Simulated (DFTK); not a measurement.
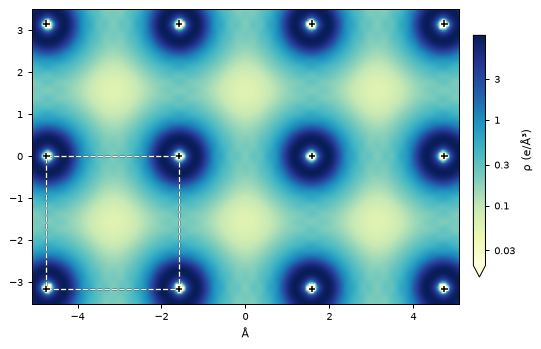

The valence charge density (pseudo) on a plane through atoms (crosses mark nuclei in the plane).

All numbers below come from Kohn-Sham DFT of a periodic cell, PBE, dojo.nc.sr.PBE.v0_4_1.standard.upf (DFTK).

Candidates:
A. Rh, a = 3.84 Å, b = 3.84 Å, c = 3.84 Å, α = 90.00°, β = 90.00°, γ = 90.00°. Space group Fm-3m.
B. NbIr, a = 2.85 Å, b = 2.85 Å, c = 3.86 Å, α = 90.00°, β = 90.00°, γ = 90.00°. Space group P4/mmm; computed pressure about 6 GPa in this cell.
C. Sb, a = 3.16 Å, b = 3.16 Å, c = 3.16 Å, α = 90.00°, β = 90.00°, γ = 90.00°. Space group Pm-3m; computed pressure about −2 GPa in this cell.

Q: Which system is this?

A: Candidate C: Sb on the (100) plane of the conventional cell, which holds Sb. Sb–Sb (3.16 Å): ρ is about 0.21 e/Å³ halfway.

Timing: 3 timed runs behind this needed 63 s to 4.1 min of wall time each, on one thread of various AMD EPYC and Intel Xeon processors. The hosts were shared, so the times are rough.
